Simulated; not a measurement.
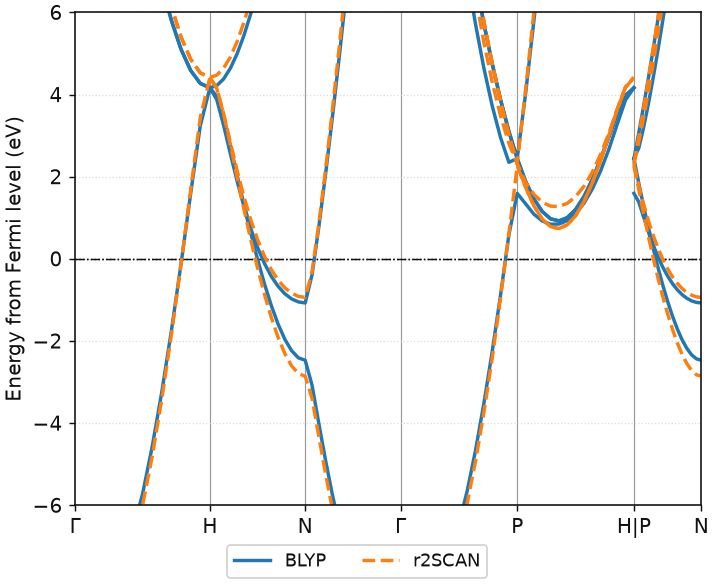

Band structures of bcc Zn, space group Im-3m, 1 atom in the primitive cell (cubic a = 3.138 Å), by two methods on the same cell. Each is counted from its own Fermi level.

**How do the methods compare?**

Both give a metal. Levels within 1 eV of the Fermi level in either run differ by 0.16 eV on average and by 0.35 eV at most (between P and H). Filled levels 1 to 5 eV under it lie 0.23 eV deeper on average in r2SCAN than in BLYP.

Settings. BLYP: built-in PAW, no spin polarisation, no spin-orbit coupling, 12×12×12 k mesh, 420 eV cutoff, Fermi-Dirac smearing of 0.05 eV. r2SCAN: built-in PAW, no spin polarisation, no spin-orbit coupling, 12×12×12 k mesh, 500 eV cutoff, Fermi-Dirac smearing of 0.05 eV.

Bands are joined in order of energy. The cell is at 6 GPa in BLYP and −5 GPa in r2SCAN. The PAW data sets were made with another functional. This isn't the form of Zn at room conditions, which is hcp.

Wall time of the runs: BLYP band structure, 0.79 s; r2SCAN band structure, 1.7 s. They ran on 2 threads of Arm Neoverse V2. This isn't a like-for-like benchmark. The hosts were shared, so the times are rough. The program was a development build.
